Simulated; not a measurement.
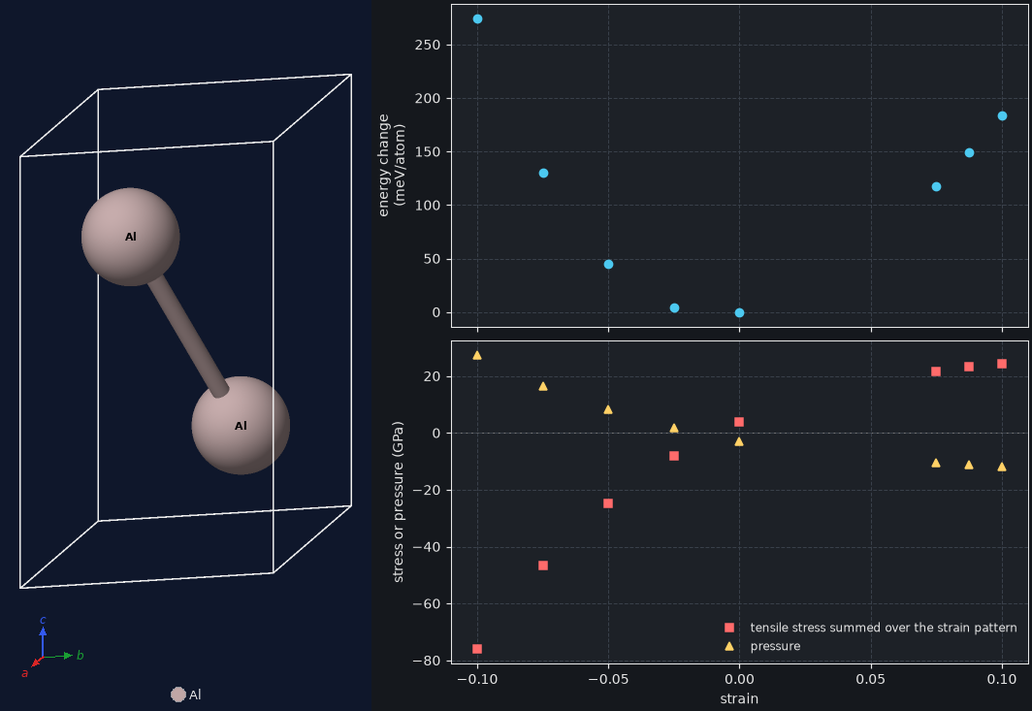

Plotted: energy change, tensile stress summed over the strain pattern and pressure against strain for Al, space group P6_3/mmc (No. 194). The cell is drawn beside the plot.

The given structure:
```xyz
2
Lattice="2.8125 0.0000 0.0000 -1.4062 2.4357 0.0000 0.0000 0.0000 4.8669" Properties=species:S:1:pos:R:3 pbc="T T T"
Al    1.4062    0.8119    3.6501
Al    0.0000    1.6238    1.2167
```

Calculation: homogeneous strain of a crystal along one Voigt pattern with engineering shear, fractional coordinates fixed, by plane-wave density functional theory with PAW datasets, free energies less that of the undisturbed cell, pressure positive in compression; scalar-relativistic. Level: r2SCAN, no spin polarisation.

| setting | value |
| --- | --- |
| wave cutoff | 500 eV |
| k mesh | 21×21×10 |
| occupations | Gaussian |
| smearing width | 0.15 eV |
| k shift | (0, 0, 0) (mesh steps) |
| start | as given |
| strain pattern | (1, 1, 0, 0, 0, 0) (xx yy zz yz xz xy with engineering shear) |

The points at strain 0.0250 and 0.0500 are left out of the plot. What values does the calculation give there?

| strain | energy change (meV/atom) | tensile stress summed over the strain pattern (GPa) | pressure (GPa) |
| --- | --- | --- | --- |
| 0.0250 | 22 | 12 | −6.4 |
| 0.0500 | 63 | 18 | −8.9 |

Caveats: reference crystal is not relaxed.

Timing: 10 of the runs behind this (r2SCAN single point; inputs of 2 atoms) took 3.5 to 7.3 s of wall time each (median 4.4 s), on one thread of Arm Neoverse V1 (where recorded). Launch command of the longest: `dft run input.yaml --threads 1 --pin off --max-ram 2560MiB --backend cpu --events-out ev --progress --plain --runs-dir out`. Some hosts were shared, and the program was a development build.
